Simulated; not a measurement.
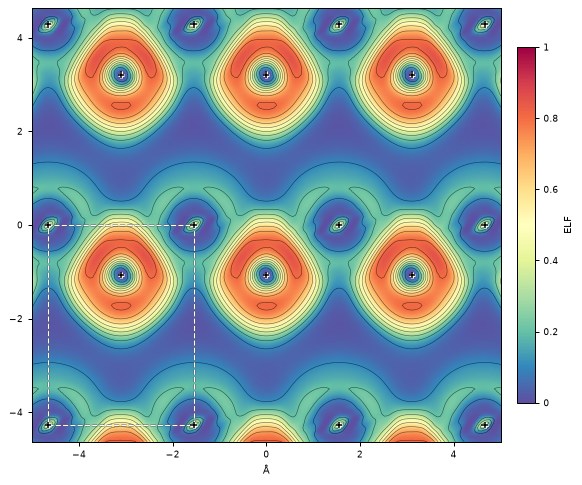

The electron localisation function on a plane through atoms (crosses mark nuclei in the plane).

The calculation used DFT r2SCAN, scalar-relativistic, plane waves, PAW.

Candidates:
A. Ge, a = 2.77 Å, b = 5.10 Å, c = 2.65 Å, α = 90.00°, β = 90.00°, γ = 90.00°. Space group Cmmm; a cell that goes back to a database of computed crystals (as listed there, or changed since), not necessarily the ambient phase.
B. GaN, a = 3.11 Å, b = 3.11 Å, c = 4.28 Å, α = 90.00°, β = 90.00°, γ = 90.00°. Space group I-4m2; a structure from a database of computed crystals, not necessarily the ambient phase; changed on purpose from its base cell (strain -0.025 along x and y, -0.050 along z, atoms carried along); computed pressure about 23 GPa in this cell.
C. Au, a = 2.90 Å, b = 2.90 Å, c = 4.73 Å, α = 90.00°, β = 90.00°, γ = 120.00°. Space group P6₃/mmc; changed on purpose from its base cell (strain +0.000 along x and y, -0.030 along z, atoms carried along); computed pressure about 3 GPa in this cell.

> Which candidate gave the map?

Candidate B: GaN on the (100) plane of the conventional cell, which holds Ga and N. Ga–N (1.89 Å): the ELF peaks at about 0.85 in the valence shell of N, 0.7 Å from its nucleus, and is about 0.50 at the midpoint.

Wall-clock times: r2SCAN single point (2 runs, 2 atoms), 16 to 45 s each; r2SCAN cell relaxation, 3.9 min. They ran on one thread of Intel Xeon at 2.5 GHz (Skylake/Cascade Lake). The times give a sense of scale, and aren't a controlled comparison. The hosts were shared with other jobs. The program was a development build.
